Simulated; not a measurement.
NiSi₂₃C₂₄ (charge +1): geometry relaxation (part 1 of 4)

The run: geometry relaxation of NiSi₂₃C₂₄ (defect cell, 48 atoms in the cell, total charge +1). Method and program: DFT PBE, scalar-relativistic, plane waves, PAW, spin-polarised.

The structure derives from a Materials Project entry. It belongs to a series of runs on one base structure; here: Ni on a Si site (b), charge +1, atoms relaxed at the host's cell.

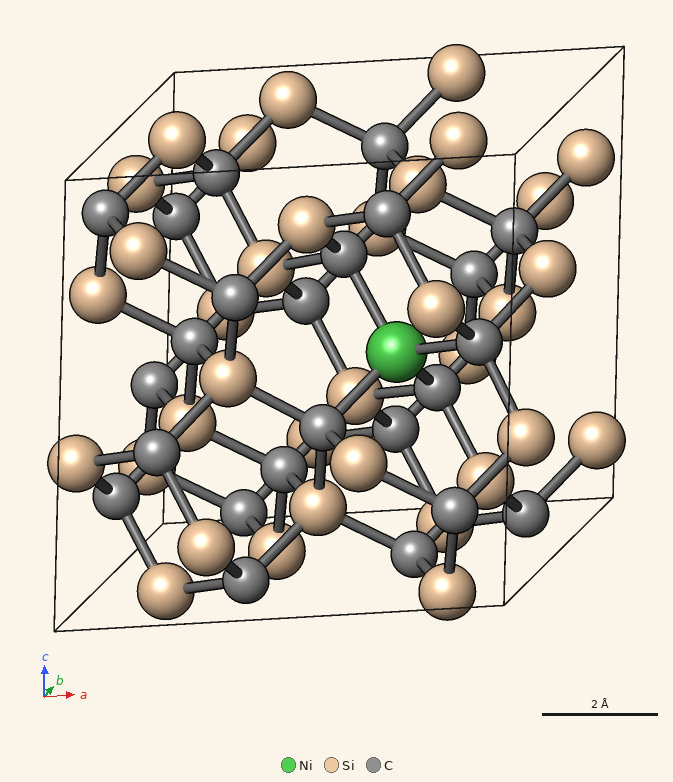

**Figure 1.** The structure as given in the input (ball-and-stick view of the cell of the calculation, seen slightly off an axis). Near neighbours in the crystal (not all of them lie inside the picture): Ni has 4 C at 1.96 to 1.97 Å; Si has 4 C at 1.87 to 1.92 Å; C has 1 Ni at 1.96 to 1.97 Å and 3 Si at 1.87 to 1.89 Å; C has 4 Si at 1.89 to 1.92 Å.

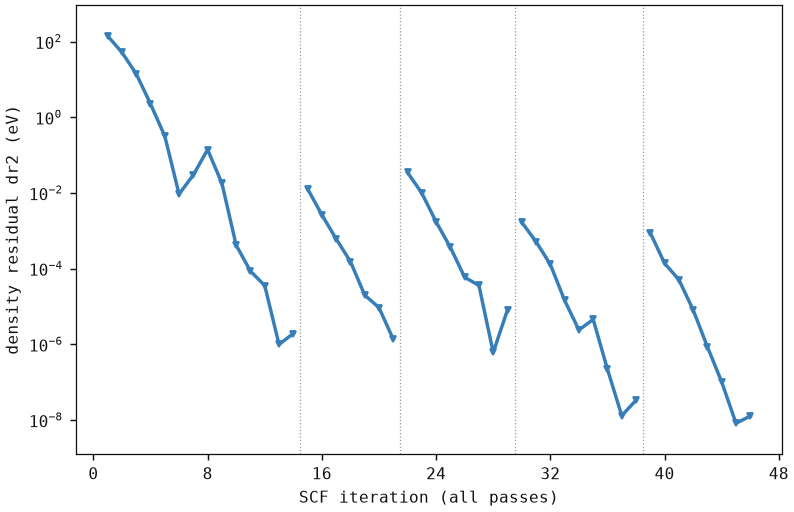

**Figure 2.** Convergence of the self-consistent field: density residual dr2 against the SCF iteration. The dotted lines part the SCF passes of the relaxation: geometry steps, rejected trials and re-solves on a re-selected basis. The 5 passes take 7 to 14 iterations each, 46 in all.

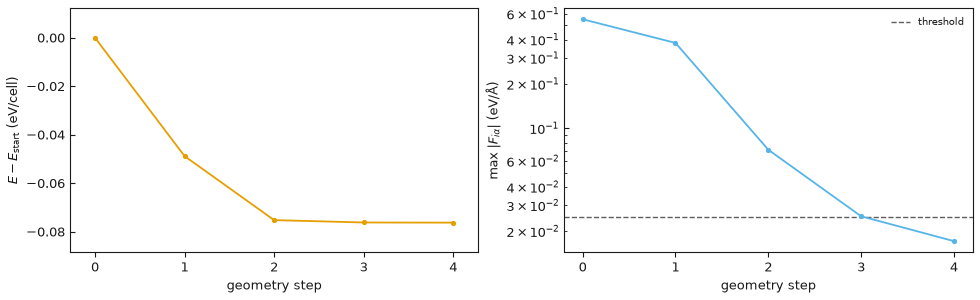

**Figure 3.** Progress of the relaxation, step by step (the first geometry is step 0 here and step 1 in the log).

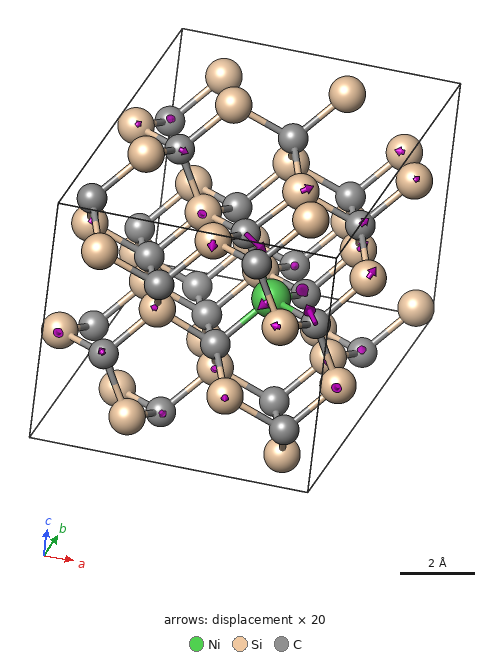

**Figure 4.** The starting structure with the displacements as pink arrows, magnified 20 times (ball-and-stick view of the cell of the calculation, seen at an oblique angle). The energy falls by 76.2 meV per cell of the calculation in 4 geometry steps. The largest force component goes from 0.55 to 0.017 eV/Å. The largest moves, 0.042 Å, are those of C37, C40 and C47. By element the largest moves are C 0.042 Å, Ni 0.025 Å, Si 0.020 Å. The cell doesn't change. Distances before and after: Si11–C47 1.869 → 1.900 Å, Ni1–C37 1.962 → 1.933 Å, Ni1–C25 1.970 → 1.949 Å, Si21–C40 1.893 → 1.906 Å. Among the angles that change: Ni1–C47–Si22 106.4° → 108.7°. (Atoms are counted from 1 in the order of the input.)

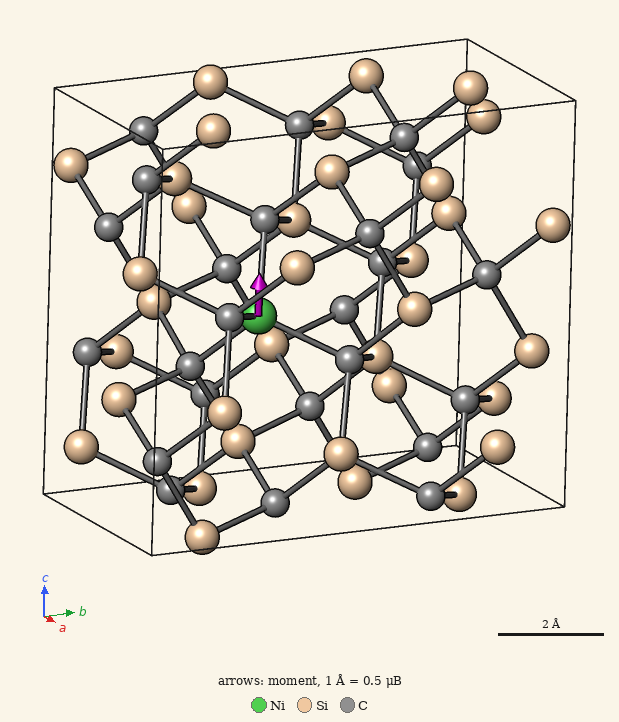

**Figure 5.** Magnetic moments of the sites as pink arrows (ball-and-stick view of the cell of the calculation, seen slightly off an axis); small moments hardly show. The run is collinear, so the axis drawn is arbitrary. Site moments: Ni1 (0.43 μB); C25 (0.07 μB). They are counted near the atoms and needn't add up to the moment of the cell. Atoms are counted from 1 in the order of the input.

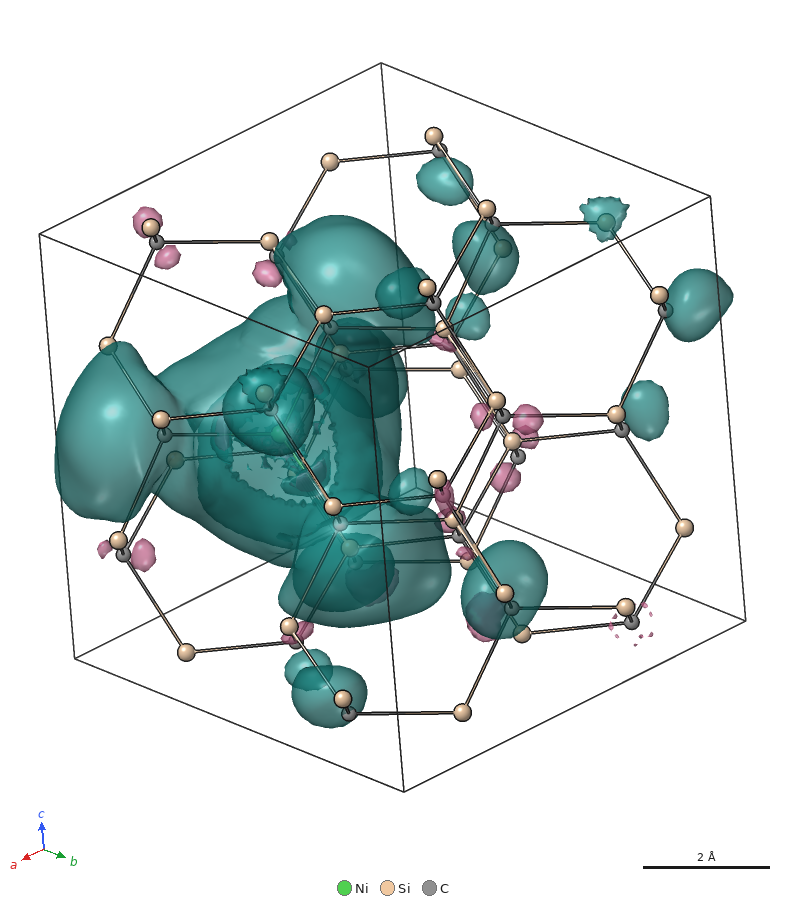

**Figure 6.** Isosurfaces of the magnetisation density (up minus down) at +0.0015 (teal) and −0.0015 e/Å³ (pink), seen at an oblique angle. Sticks mark near contacts. The outline is the calculation cell. The largest spin moments sit on Ni: +0.4 μB in one cell of 48 atoms: a single local moment. The cell of the calculation (48 atoms) carries 1.0 μB net. In a PAW calculation such maps are meaningful between the atoms, not at the nuclei.

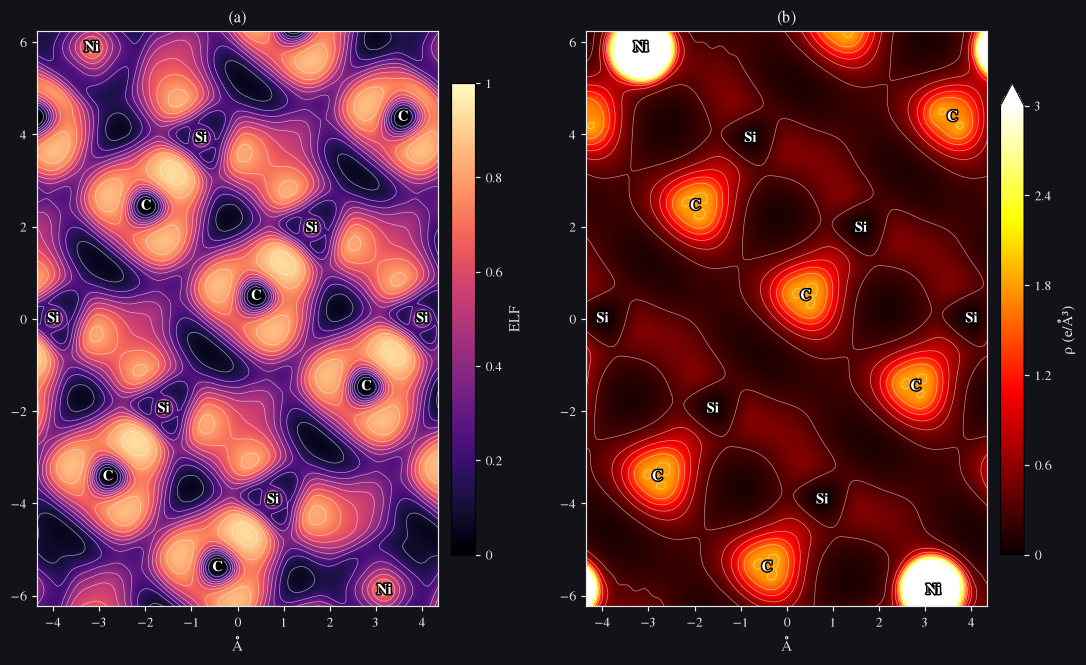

**Figure 7.** (a) electron localisation function; (b) valence pseudo-density on the (101̄) plane of the calculation cell. Atoms in the plane: Ni, Si and C. Si–C (1.90 Å): ρ at the midpoint is about 0.86 e/Å³; the ELF peaks at about 0.95 between the atoms, which marks a covalent bond. Away from the nuclei the density in this plane falls to 0.08 e/Å³ at its lowest. The strong features right at Ni lie inside the PAW spheres (semicore, d or f shells) and say nothing about bonding.

The input and output of the run follow.

**The input**
```yaml
crystal:
  lattice:
    - [-6.1838730361, 0.0, -5.0742922873]
    - [3.0919365181, 5.3553911431, -5.0742922873]
    - [3.0919365181, -5.3553911431, -5.0742922873]
  atoms:
    - { symbol: Ni, position: [0.6677882006, 0.3344548672, 0.5011215339], spin: 2.0 }
    - { symbol: Si, position: [0.333782162, 0.0004488286, 0.1671154953] }
    - { symbol: Si, position: [0.5003961703, 0.1658849702, 0.8333000993] }
    - { symbol: Si, position: [-3.3234e-05, 0.1670628369, 0.3325516368] }
    - { symbol: Si, position: [0.4992183035, 0.6666334327, 0.3337295036] }
    - { symbol: Si, position: [0.1671592279, 0.3338453072, -4.74572e-05] }
    - { symbol: Si, position: [0.8327963029, -0.0007351174, 0.6672104487] }
    - { symbol: Si, position: [0.6671786405, 0.8332858762, 0.0004925612] }
    - { symbol: Si, position: [0.3325982159, 0.500543782, 0.6661296362] }
    - { symbol: Si, position: [0.1666192095, 0.8338258946, 0.5005119738] }
    - { symbol: Si, position: [0.8338771153, 0.4994629696, 0.1659315493] }
    - { symbol: Si, position: [-0.0001281778, 0.6665384888, 0.8332051555] }
    - { symbol: Si, position: [0.3331973094, 0.1676507659, 0.5018507944] }
    - { symbol: Si, position: [0.0004994575, 0.8331792213, 0.1665693326] }
    - { symbol: Si, position: [0.1665125547, -9.73341e-05, 0.8338327908] }
    - { symbol: Si, position: [0.668517461, -0.000136024, 0.3343174326] }
    - { symbol: Si, position: [0.1667905565, 0.5002756121, 0.3332123843] }
    - { symbol: Si, position: [0.8336089454, 0.1665457176, 0.0001238898] }
    - { symbol: Si, position: [0.4998790509, 0.8334572231, 0.6669422788] }
    - { symbol: Si, position: [0.3332359993, 0.6671661241, -0.000154112] }
    - { symbol: Si, position: [-0.0002272505, 0.3329750807, 0.6667479216] }
    - { symbol: Si, position: [0.8334145882, 0.6664394162, 0.4996417473] }
    - { symbol: Si, position: [0.5009840993, 0.3351841277, 0.1665306427] }
    - { symbol: Si, position: [0.666308414, 0.5000812549, 0.8331060829] }
    - { symbol: C, position: [0.538367214, 0.2050338807, 0.3717005473] }
    - { symbol: C, position: [0.208475017, 0.8751416837, 0.0418083503] }
    - { symbol: C, position: [0.3744041085, 0.0411417372, 0.7089089921] }
    - { symbol: C, position: [0.8755756588, 0.0410707752, 0.2078084039] }
    - { symbol: C, position: [0.3744750705, 0.5422423255, 0.2077374418] }
    - { symbol: C, position: [0.0416363047, 0.2080664591, 0.8751854151] }
    - { symbol: C, position: [0.7080561386, 0.8740647072, 0.5420887613] }
    - { symbol: C, position: [0.5413997924, 0.7085187484, 0.874969638] }
    - { symbol: C, position: [0.2073980406, 0.3754220946, 0.5413894719] }
    - { symbol: C, position: [0.0418520817, 0.7083029713, 0.3747331258] }
    - { symbol: C, position: [0.7087554279, 0.3747228053, 0.0407313739] }
    - { symbol: C, position: [0.8745084188, 0.5411750855, 0.7078417522] }
    - { symbol: C, position: [0.535151915, 0.3758340506, 0.7157827635] }
    - { symbol: C, position: [0.2089442747, 0.0414044771, 0.3749498483] }
    - { symbol: C, position: [0.3747378104, 0.2082831816, 0.042277608] }
    - { symbol: C, position: [0.8824494302, 0.2018185816, 0.5425007172] }
    - { symbol: C, position: [0.3743502728, 0.7085871968, 0.5415959102] }
    - { symbol: C, position: [0.0419205301, 0.3749292435, 0.2076836062] }
    - { symbol: C, position: [0.7082625768, 0.0410169395, 0.8752538635] }
    - { symbol: C, position: [0.5416165149, 0.8756109414, 0.2080711437] }
    - { symbol: C, position: [0.2073654158, 0.542102552, 0.8750547274] }
    - { symbol: C, position: [0.0417213941, 0.8740320825, 0.7087692187] }
    - { symbol: C, position: [0.7091673839, 0.5491160969, 0.3684852483] }
    - { symbol: C, position: [0.8754358853, 0.7083880608, 0.0406987492] }
  host:
    lattice:
      - [3.0919365181, 0.0, 0.0]
      - [-1.545968259, 2.6776955715, 0.0]
      - [0.0, 0.0, 5.0742922873]
    atoms:
      - { symbol: Si, position: [0.3333333333, 0.6666666667, 0.4995817071] }
      - { symbol: Si, position: [0.6666666667, 0.3333333333, 0.9995817071] }
      - { symbol: C, position: [0.3333333333, 0.6666666667, 0.8754182929] }
      - { symbol: C, position: [0.6666666667, 0.3333333333, 0.3754182929] }
total_charge: 1
basis:
  ecutwfc: 420
  xc_grid: 2
kpoints:
  mp_grid: { grid: [2, 2, 2], shift: [0.5, 0.5, 0.5] }
hamiltonian:
  xc: pbe
scf:
  occupations: { method: gaussian, width: 0.01 }
output:
  forces: true
  stress: false
  eigenvalues: true
  populations: true
  charged_corrections:
    defect_position: [0.6668061, 0.33347276, 0.50013943]
    epsilon: [[10.2135, 0.0, 0.0], [0.0, 10.2135, 0.0], [0.0, 0.0, 11.3833]]
  write_density: true
  write_potential: true
  elf: true
  volumetric_format: npy
magnetization:
  spin_polarized: true
relax:
  adjacent_minimum: "off"
  f_tol: 0.025
  max_steps: 45
```

Launch command:
```bash
dft run input.yaml --threads 4 --pin off --max-ram 6144MiB --backend cpu --events-out ev --progress --plain --runs-dir out
```

**The program's output**
```
Engine: dft, x86_64-unknown-linux-gnu
Pseudopotentials: kind: paw
Pseudopotential: Ni, paw, valence charge 18, recommended cutoff 420 eV (normal), Ni.paw
Pseudopotential: Si, paw, valence charge 4, recommended cutoff 420 eV (normal), Si.paw
Pseudopotential: C, paw, valence charge 4, recommended cutoff 420 eV (normal), C.paw
Functional definition: PBE
  parameter kappa = 0.804
  parameter beta = 0.06672455060314922
  exchange = pbe_x(kappa = kappa, mu = beta*pi^2/3)
  correlation = pbe_c(beta = beta)
Crystal: 48 atoms, lattice volume = 504.137 Å³
Basis set: ecut = 420 eV, 9815 PW (Γ), exchange–correlation on 108×108×108 points (8 copies of the dense FFT grid, shifted against one another)
Bands: 152, of which v1, the nominal top of the filled ones, is band 103 counted from 1 (102 counted from 0)
Symmetry: 3 space group operations
Space group: R3 (ITA 146), of the structure as read, at distance tolerance 8.0e-5 Å
Magnetic group: BNS 146.10 (UNI 1240), of the structure as read, at distance tolerance 8.0e-5 Å
k-points: 2 of 8 (time reversal used)
Non-local potential: Ni, projectors of the file, l = 0: 3, l = 1: 2, l = 2: 3, l = 3: 1
Non-local potential: Si, projectors of the file, l = 0: 2, l = 1: 2, l = 2: 2
Non-local potential: C, projectors of the file, l = 0: 2, l = 1: 2, l = 2: 1
PAW form: soft (Blöchl's): semilocal exchange-correlation on the pseudo side does not see the compensation charge
PAW one-centre angular grid: Ni, 590 points (default); XC on 64 Gauss nodes
PAW one-centre angular grid: Si, 110 points (default); XC on 64 Gauss nodes
PAW one-centre angular grid: C, 110 points (default); XC on 64 Gauss nodes
Initial density: superposition of atomic densities (chi_scale 0.1, normalization cell)
Starting moments: Σ|m| = 2 μB on 1 of 48 sites
Initial wavefunctions: pseudopotential atomic-orbital guess
Functional: x = pbe(κ = 0.804, μ = 0.2195149727645171), c = pbe(β = 0.06672455060314922)
```

The PBE relaxation behind this (48 atoms in its input) took 51 s of wall time on 4 threads (processor not recorded). The program was a development build.
